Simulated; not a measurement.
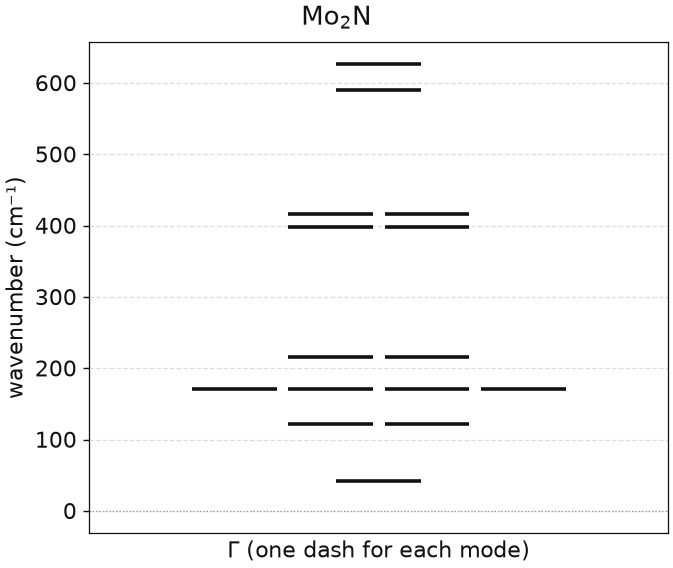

Computed with an electronic-structure code: harmonic phonon frequencies at the zone centre with atoms at rest in the given cell, without the long-range term of polar modes, the three translations left out, imaginary frequencies are negative; plane waves with PAW datasets, Γ-centred k mesh. Level: PBE, no spin polarisation.

wave cutoff 420 eV; k mesh 12×12×12; occupations Fermi–Dirac; smearing width 0.15 eV; pressure 6 GPa; phonon method linear response.

Structure:
```cif
data_structure
_symmetry_space_group_name_H-M 'P 1'
_symmetry_Int_Tables_number 1
_cell_length_a 4.9807
_cell_length_b 4.9807
_cell_length_c 4.9807
_cell_angle_alpha 129.725
_cell_angle_beta 129.725
_cell_angle_gamma 73.848
_cell_volume 71.30
loop_
_atom_site_label
_atom_site_type_symbol
_atom_site_fract_x
_atom_site_fract_y
_atom_site_fract_z
_atom_site_occupancy
Mo1 Mo 0.26189 0.26189 0.00000 1
Mo2 Mo 0.01189 0.51189 0.50000 1
Mo3 Mo 0.48811 0.98811 0.50000 1
Mo4 Mo 0.73811 0.73811 0.00000 1
N1 N 0.00000 0.00000 0.00000 1
N2 N 0.75000 0.25000 0.50000 1
```

Figure. Zone-centre optical phonon frequencies (the three acoustic modes are left out) for Mo₂N, space group I4_1/amd (No. 141).

No frequency is imaginary, so the structure is stable to these displacements (zone-boundary modes weren't tested here). The highest mode lies at 626.3 cm⁻¹. The optical modes lie at 42.2, 121.8 (×2), 171.3 (×2), 175.2 (×2), 215.2, 221.2, 398.4 (×2), 415.8 (×2), 589.4, 626.3 cm⁻¹.

Limits of the calculation: metal sensitive to the k mesh.

Run time: the PBE phonon run behind this needed 5.8 min on 2 threads of Arm Neoverse V1, with a peak memory of 2.5 GiB. Launch command: `dft run input.yaml --threads 2 --pin off --max-ram 7168MiB --backend cpu --events-out ev --progress --plain --runs-dir out`. The host was shared with other jobs. The program was a development build.
